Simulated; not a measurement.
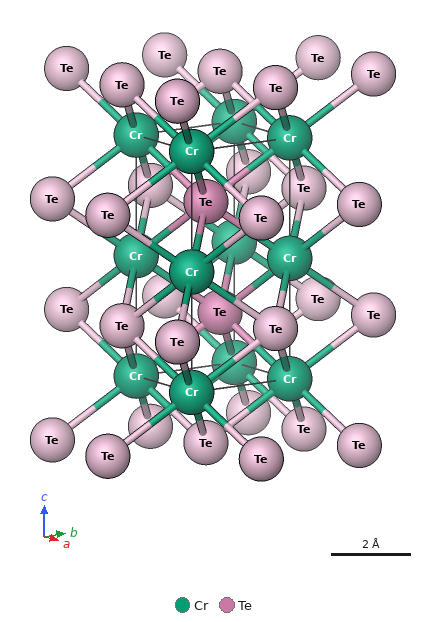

Figure 1. The structure as given in the input (ball-and-stick view of the cell of the calculation, seen slightly off an axis; neighbours outside the cell are drawn fainter). Near neighbours in the crystal (not all of them lie inside the picture): Cr has 6 Te at 2.77 Å; Te has 6 Cr at 2.77 Å.

# CrTe: single-point calculation

System: CrTe (P6₃/mmc, 4 atoms in the cell).
Method: DFT PBE, scalar-relativistic, plane waves, PAW, spin-polarised.

The structure derives from an entry of the Crystallography Open Database. It belongs to a series of runs on one base structure; here: small parallel starting moments. Figures and captions count atoms from 1; the log counts them from 0 in places.

### Input file
```yaml
crystal:
  lattice:
    - [3.9810012417, 0.0, 0.0]
    - [-1.9905006208, 3.4476482078, 0.0]
    - [0.0, 0.0, 6.211]
  atoms:
    - { symbol: Cr, position: [0.0, 0.0, 0.0], spin: 0.5 }
    - { symbol: Cr, position: [0.0, 0.0, 0.5], spin: 0.5 }
    - { symbol: Te, position: [0.3333333333, 0.6666666667, 0.25] }
    - { symbol: Te, position: [0.6666666667, 0.3333333333, 0.75] }
basis:
  ecutwfc: 420
kpoints:
  mp_grid: { grid: [12, 12, 8] }
hamiltonian:
  xc: pbe
scf:
  occupations: { method: gaussian, width: 0.1 }
  lower_state_search: "off"
output:
  forces: true
  stress: true
  eigenvalues: true
  populations: true
magnetization:
  spin_polarized: true
```

Launched with:
```bash
dft run input.yaml --threads 1 --pin off --max-ram 2560MiB --backend cpu --events-out ev --progress --plain --runs-dir out
```

### What the program printed
```
Engine: dft, aarch64-unknown-linux-gnu
Pseudopotentials: kind: paw
Pseudopotential: Cr, paw, valence charge 14, recommended cutoff 420 eV (normal), Cr.paw
Pseudopotential: Te, paw, valence charge 16, recommended cutoff 420 eV (normal), Te.paw
Functional definition: PBE
  parameter kappa = 0.804
  parameter beta = 0.06672455060314922
  exchange = pbe_x(kappa = kappa, mu = beta*pi^2/3)
  correlation = pbe_c(beta = beta)
Crystal: 4 atoms, lattice volume = 85.247 Å³
Basis set: ecut = 420 eV, 1701 PW (Γ), exchange–correlation on 54×54×90 points (8 copies of the dense FFT grid, shifted against one another)
Bands: 37, of which v1, the nominal top of the filled ones, is band 30 counted from 1 (29 counted from 0)
Symmetry: 24 space group operations
Space group: P63/mmc (ITA 194), of the structure as read, at distance tolerance 4.4e-5 Å
Magnetic group: BNS 194.263 (UNI 1493), of the structure as read, at distance tolerance 4.4e-5 Å
k-points: 95 of 1152
Non-local potential: Cr, projectors of the file, l = 0: 3, l = 1: 2, l = 2: 3, l = 3: 1
Non-local potential: Te, projectors of the file, l = 0: 2, l = 1: 2, l = 2: 2, l = 3: 2
PAW form: soft (Blöchl's): semilocal exchange-correlation on the pseudo side does not see the compensation charge
PAW one-centre angular grid: Cr, 590 points (default); XC on 64 Gauss nodes
PAW one-centre angular grid: Te, 590 points (default); XC on 64 Gauss nodes
Initial density: superposition of atomic densities (chi_scale 0.1, normalization cell)
Starting moments: Σ|m| = 1 μB on 2 of 4 sites
Initial wavefunctions: pseudopotential atomic-orbital guess
Functional: x = pbe(κ = 0.804, μ = 0.2195149727645171), c = pbe(β = 0.06672455060314922)
SCF iter   1: F=—  HF=-20715.470775 eV  |F-HF|=—  |Δ(HF+E_count)|=         —  Δρ=6.91e-2 (↑4.95e-2 ↓6.91e-2)  dr2=1.32e1  dr2_m=1.32e-1  M=1.761 μB ∫|m|=1.774 μB  β_m=1.00  ethr=3.10e-3  ⟨swp⟩=6.0  Hψ=25987  notcnv=0
preconditioner: auto → Kerker (q_TF=auto, 2.573 Å⁻¹)  [metal: Δε(μ)=0.003 eV  Ē_g=6.226 eV  σ=0.100 eV  W_gap=0.02  n_scr=22 (ndim 8)  ℏωp=19.7 eV  f_vac=0.000  D(μ)=8.65/eV (n_scr^D=110)]
spin=Collinear: Kerker preconditioning applied to the charge; magnetization (m = ρ↑ − ρ↓) channel mixes plain (no charge-response kernel on spin).
SCF iter   2: F=—  HF=-20713.762584 eV  |F-HF|=—  |Δ(HF+E_count)|=    1.71e0  Δρ=4.09e-2 (↑3.50e-2 ↓4.09e-2)  dr2=4.25e-1  dr2_m=9.98e-1  M=3.217 μB ∫|m|=3.263 μB  β_m=1.00  ethr=3.10e-3  ⟨swp⟩=3.0  Hψ=15883  notcnv=0  defer=149
SCF iter   3: F=—  HF=-20713.906880 eV  |F-HF|=—  |Δ(HF+E_count)|=   1.44e-1  Δρ=3.06e-2 (↑3.06e-2 ↓2.98e-2)  dr2=1.74e-1  dr2_m=6.50e-1  M=4.449 μB ∫|m|=4.545 μB  β_m=1.00  ethr=7.08e-4  ⟨swp⟩=2.1  Hψ=9706  notcnv=0  defer=136
SCF iter   4: F=—  HF=-20714.096346 eV  |F-HF|=—  |Δ(HF+E_count)|=   1.89e-1  Δρ=1.92e-2 (↑1.73e-2 ↓1.92e-2)  dr2=1.83e-2  dr2_m=2.55e-1  M=5.207 μB ∫|m|=5.384 μB  β_m=1.00  ethr=2.90e-4  ⟨swp⟩=2.0  Hψ=13412  notcnv=0  defer=136
SCF iter   5: F=—  HF=-20714.389645 eV  |F-HF|=—  |Δ(HF+E_count)|=   2.93e-1  Δρ=1.74e-2 (↑1.74e-2 ↓1.23e-2)  dr2=3.78e-2  dr2_m=1.67e-1  M=5.773 μB ∫|m|=6.019 μB  β_m=1.00  ethr=3.06e-5  ⟨swp⟩=2.2  Hψ=11631  notcnv=0  defer=132
SCF iter   6: F=—  HF=-20714.646469 eV  |F-HF|=—  |Δ(HF+E_count)|=   2.57e-1  Δρ=1.07e-2 (↑7.13e-3 ↓1.07e-2)  dr2=1.84e-2  dr2_m=6.04e-2  M=6.149 μB ∫|m|=6.432 μB  β_m=0.30  ethr=3.06e-5  ⟨swp⟩=2.2  Hψ=12852  notcnv=0  defer=109
Mixer restart at iter 6: flushing history
spin-set hold released at iteration 6 (site moments contracting): the magnetisation degrees of freedom join the quasi-Newton model from the next iteration; the mixer history was flushed
SCF iter   7: F=—  HF=-20714.931478 eV  |F-HF|=—  |Δ(HF+E_count)|=   2.85e-1  Δρ=1.17e-2 (↑1.16e-2 ↓1.17e-2)  dr2=2.88e-3  dr2_m=1.05e-1  M=6.338 μB ∫|m|=6.645 μB  β_m=0.49  ethr=3.06e-5  ⟨swp⟩=2.0  Hψ=13101  notcnv=0  defer=130
SCF iter   8: F=—  HF=-20715.338455 eV  |F-HF|=—  |Δ(HF+E_count)|=   4.07e-1  Δρ=9.40e-3 (↑3.62e-3 ↓9.40e-3)  dr2=4.12e-2  dr2_m=3.05e-2  M=6.863 μB ∫|m|=7.230 μB  β_m=0.62  ethr=4.80e-6  ⟨swp⟩=2.6  Hψ=14994  notcnv=0  defer=130
SCF iter   9: F=—  HF=-20715.363795 eV  |F-HF|=—  |Δ(HF+E_count)|=   2.53e-2  Δρ=8.21e-3 (↑8.21e-3 ↓2.79e-3)  dr2=3.05e-2  dr2_m=2.10e-2  M=7.100 μB ∫|m|=7.519 μB  β_m=0.66  ethr=4.80e-6  ⟨swp⟩=2.5  Hψ=15619  notcnv=0  defer=142
SCF iter  10: F=—  HF=-20715.363464 eV  |F-HF|=—  |Δ(HF+E_count)|=   3.31e-4  Δρ=8.87e-4 (↑6.10e-4 ↓8.87e-4)  dr2=9.16e-4  dr2_m=2.59e-4  M=7.132 μB ∫|m|=7.552 μB  β_m=0.80  ethr=4.80e-6  ⟨swp⟩=2.0  Hψ=14478  notcnv=0  defer=140
SCF iter  11: F=—  HF=-20715.363893 eV  |F-HF|=—  |Δ(HF+E_count)|=   4.29e-4  Δρ=2.60e-4 (↑2.60e-4 ↓2.57e-4)  dr2=2.14e-4  dr2_m=1.56e-5  M=7.158 μB ∫|m|=7.585 μB  β_m=0.90  ethr=1.53e-6  ⟨swp⟩=2.0  Hψ=9058  notcnv=0  defer=140
SCF iter  12: F=—  HF=-20715.363901 eV  |F-HF|=—  |Δ(HF+E_count)|=   7.75e-6  Δρ=4.05e-5 (↑4.05e-5 ↓3.62e-5)  dr2=1.96e-6  dr2_m=5.31e-7  M=7.163 μB ∫|m|=7.593 μB  β_m=0.89  ethr=3.57e-7  ⟨swp⟩=2.0  Hψ=9159  notcnv=0  defer=140
SCF iter  13: F=—  HF=-20715.363899 eV  |F-HF|=—  |Δ(HF+E_count)|=   1.77e-6  Δρ=2.89e-5 (↑2.89e-5 ↓1.52e-5)  dr2=1.47e-6  dr2_m=7.74e-8  M=7.163 μB ∫|m|=7.593 μB  β_m=0.95  ethr=3.27e-9  ⟨swp⟩=2.0  Hψ=12700  notcnv=0  defer=140
iter 14 met the thresholds in force, and the SCF goes on: an eigenvalue changes by 0.88 meV, over its tolerance of 0.50 meV (output.eigenvalues, Limitations)
SCF iter  14: F=-20715.363899 eV  HF=-20715.363899 eV  |F-HF|=6.84e-8  |Δ(HF+E_count)|=   6.19e-8  Δρ=5.97e-6 (↑3.65e-6 ↓5.97e-6)  dr2=7.93e-8  dr2_m=4.43e-9  M=7.162 μB ∫|m|=7.592 μB  β_m=0.88  ethr=1.67e-10  ⟨swp⟩=6.5  Hψ=27817  notcnv=0
SCF iter  15: F=-20715.363899 eV  HF=-20715.363899 eV  |F-HF|=5.07e-9  |Δ(HF+E_count)|=   5.86e-9  Δρ=3.19e-6 (↑3.19e-6 ↓1.02e-6)  dr2=1.05e-8  dr2_m=2.20e-9  M=7.162 μB ∫|m|=7.592 μB  ethr=1.32e-10  ⟨swp⟩=2.0  Hψ=23416  notcnv=0
SCF 1 converged in 15 iterations: F = -20715.363899 eV  dr2 = 1.05e-8
  greatest PAW one-centre occupation: 1.000 electrons in one spin orbital (limit 2), on the Cr atom at site 1 (counted from 0), in its partial waves of l = 0
```

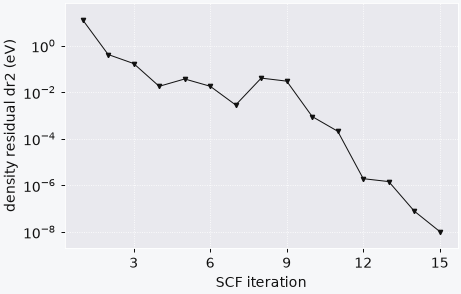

Figure 2. Convergence of the self-consistent field: density residual dr2 against the SCF iteration. The residual falls unevenly and jumps up by a factor of two or more 2 times on the way down.

```
SCF converged after 15 iterations
an eigenvalue changed by more than its tolerance at an iteration that met the thresholds in force, so the SCF went on 1 time: the last check found none over its tolerance
Magnetization: 7.1622 μB (33.5811 up, 26.4189 down)
Absolute magnetization: 7.6004 μB (∫|ρ↑−ρ↓|, with the PAW one-centre terms)
Spin contamination: 0.1568 ħ² per cell (⟨S²⟩ above its minimum at these occupations)
Per-site moments (μB) at R_I (Å): [(3.3482206028680195, 1.144181823695146), (3.3482206028680213, 1.144181823695146), (-0.07735804382727256, 1.144181823695146), (-0.07735804382727192, 1.144181823695146)]
Free energy (F): -20715.363899 eV
Harris-Foulkes:  -20715.363899 eV  (|F-HF|=5.07e-9)
Internal energy: -20715.349712 eV  (E = F + TS)
E sigma→0 (E₀):  -20715.356805 eV
Entropy (-TS):   -0.014187 eV (-3.547 meV/atom)
Fermi energy:    13.375487 eV
--- Per-component energies (eV) ---
  E_band       = -854.658354
  E_kinetic    = 1050.823913
  E_local      = -5267.511372  (includes V_loc(G=0)·N_el)
  E_nonlocal   = -448.825095
  E_hartree    = 2815.032668
  E_xc         = -526.540539
  E_vxc        = -562.829990  (∫ρ·V_xc dr)
  E_paw        = -11726.749382  (= ΣΔE_a)
  E_vpaw       = -1256.387784  (= ΣTr[D̂ρ^β])
  E_aug_tail   = 0.000357  (compensation charges beyond the density's cutoff)
  E_ewald      = -6611.580263
  E_smearing   = -0.014187  (= −TS)
  E_closure    = 0.000000  (closes the sum)
  Σ components = -20715.363899   (vs F -20715.363899, Δ=0.00e0)
--- Forces (eV/Å), atoms counted from 1 ---
  atom   1  Cr     0.00000000     0.00000000     0.00000000
  atom   2  Cr     0.00000000    -0.00000000     0.00000000
  atom   3  Te     0.00000000    -0.00000000    -0.00000000
  atom   4  Te     0.00000000     0.00000000     0.00000000
  max |Σ_I F_I| component: 6.94e-18 eV/Å
--- Stress (GPa, compression-positive) ---
        4.868521       0.000000      -0.000000
        0.000000       4.868521       0.000000
       -0.000000       0.000000       2.640873
  P = ⅓ Tr σ = 4.1260 GPa (41.260 kbar)
--- Band table (eV; the first three rows and the last of 190) ---
  k-point 0 ↑: bands = ["-59.5533", "-59.5482", "-30.9795", "-30.9795", "-30.9731", "-30.9731", "-30.9331", "-30.8660", "-24.1526", "-24.1526", "-24.1480", "-24.1480", "-24.1458", "-24.1458", "-24.1444", "-24.1444", "-24.1343", "-24.1324", "-0.3425", "1.5473", "6.3813", "9.2300", "9.2300", "10.5174", "11.1292", "11.1292", "11.3610", "11.3610", "12.1802", "12.1802", "12.3098", "12.3098", "12.9255", "13.1986", "15.3855", "15.3855", "15.8093"]
  k-point 1 ↑: bands = ["-59.5531", "-59.5484", "-30.9792", "-30.9792", "-30.9733", "-30.9733", "-30.9306", "-30.8686", "-24.1523", "-24.1523", "-24.1480", "-24.1480", "-24.1459", "-24.1459", "-24.1447", "-24.1447", "-24.1342", "-24.1324", "-0.2930", "1.4304", "6.5868", "9.2761", "9.2761", "10.4951", "11.1549", "11.1549", "11.1585", "11.1585", "11.9575", "11.9575", "12.6124", "12.7315", "12.7315", "13.0735", "15.3239", "15.3239", "15.9485"]
  k-point 2 ↑: bands = ["-59.5526", "-59.5490", "-30.9785", "-30.9785", "-30.9740", "-30.9740", "-30.9233", "-30.8759", "-24.1514", "-24.1514", "-24.1478", "-24.1478", "-24.1461", "-24.1461", "-24.1455", "-24.1455", "-24.1340", "-24.1326", "-0.1465", "1.1356", "7.1432", "9.4132", "9.4132", "10.3109", "10.7458", "10.7458", "11.2295", "11.2295", "11.7985", "11.7985", "12.0748", "12.7663", "13.2951", "13.2951", "15.1361", "15.1361", "16.3090"]
  k-point 94 ↓: bands = ["-56.1490", "-56.1490", "-27.6112", "-27.6112", "-27.5951", "-27.5951", "-27.5926", "-27.5926", "-24.1625", "-24.1625", "-24.1620", "-24.1620", "-24.1610", "-24.1610", "-24.1599", "-24.1599", "-24.1506", "-24.1506", "1.5711", "1.5711", "7.8971", "7.8971", "8.3117", "8.3117", "10.5697", "10.5697", "14.2797", "14.2797", "14.5243", "14.5243", "15.1156", "15.1156", "15.3702", "15.3702", "16.9670", "16.9670", "18.1630"]
--- Löwdin populations: 4 sites ---
  site symbol       q [e]    m [muB]
     0     Cr     13.6396     3.6760
     1     Cr     13.6396     3.6760
     2     Te     16.2144    -0.1313
     3     Te     16.2144    -0.1313
  spilling = 0.004867 (of n_electrons = 60.000000)
```

### File populations.tsv
```
# site	symbol	l	j	q_up	q_dn
# orbitals = lowdin
# n_electrons = 60.000000
# spilling = 0.004867
0	Cr	0_3S	-	0.997380	0.997629
0	Cr	0_4S	-	0.311342	0.238238
0	Cr	1_3P	-	2.998189	2.998270
0	Cr	2_3D	-	4.350903	0.747664
1	Cr	0_3S	-	0.997380	0.997629
1	Cr	0_4S	-	0.311342	0.238238
1	Cr	1_3P	-	2.998189	2.998270
1	Cr	2_3D	-	4.350903	0.747664
2	Te	0_5S	-	0.893591	0.857968
2	Te	1_5P	-	2.148664	2.316771
2	Te	2_4D	-	4.999289	4.998099
3	Te	0_5S	-	0.893591	0.857968
3	Te	1_5P	-	2.148664	2.316771
3	Te	2_4D	-	4.999289	4.998099
```

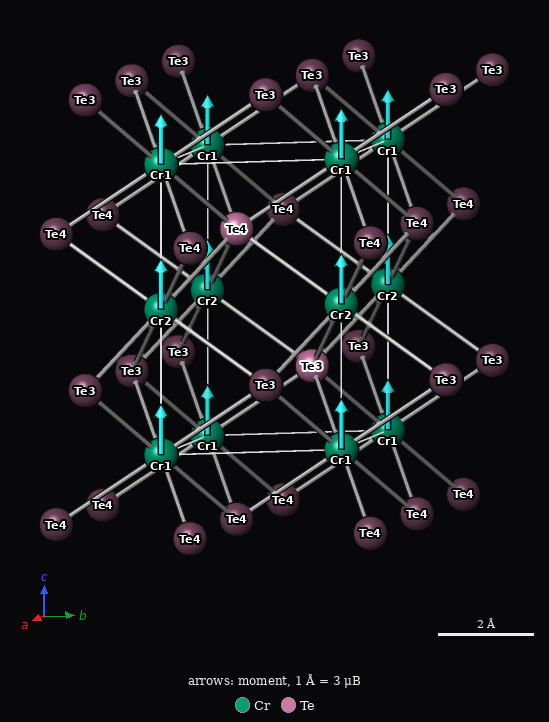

Figure 3. Magnetic moments of the sites as teal arrows (ball-and-stick view of the cell of the calculation, seen slightly off an axis; neighbours outside the cell are drawn fainter; atoms are numbered from 1 in the order of the input); small moments hardly show. The run is collinear, so the axis drawn is arbitrary. Site moments: Cr1, Cr2 (3.35 μB); Te3, Te4 (−0.08 μB). They are counted near the atoms and needn't add up to the moment of the cell.

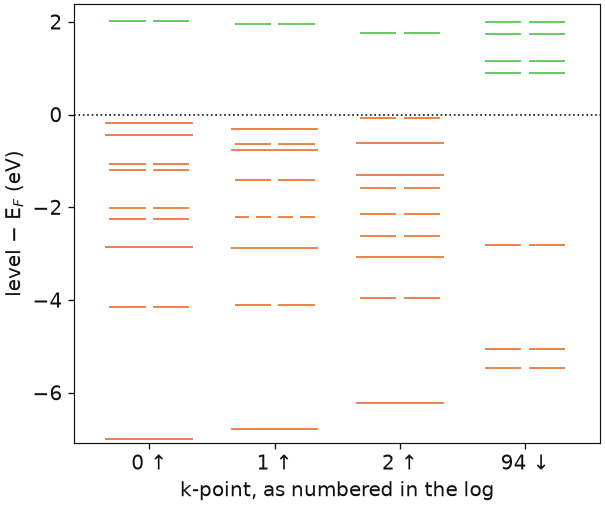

Figure 4. Kohn–Sham levels near the Fermi level (dotted) at the few k-points that the log prints; levels within 0.02 eV of each other stand side by side. The system is metallic on the full mesh.

### Summary

- outcome: converged
- space group (tolerance 0.01 Å): P6₃/mmc (194)
- electrons treated: 60
- free energy: −20715.3639 eV
- Fermi energy: 13.375 eV
- gap on the k-point mesh: none (metallic)
- net moment of the cell: 7.16 μB
- integrated absolute moment: 7.60 μB
- pressure: 4.13 GPa
- largest force (length of the vector): under 0.001 eV/Å
- hardware: 1 thread of Arm Neoverse V2, 24 GiB of memory available, shared host
- wall time: 54 s
- peak memory: 0.64 GiB
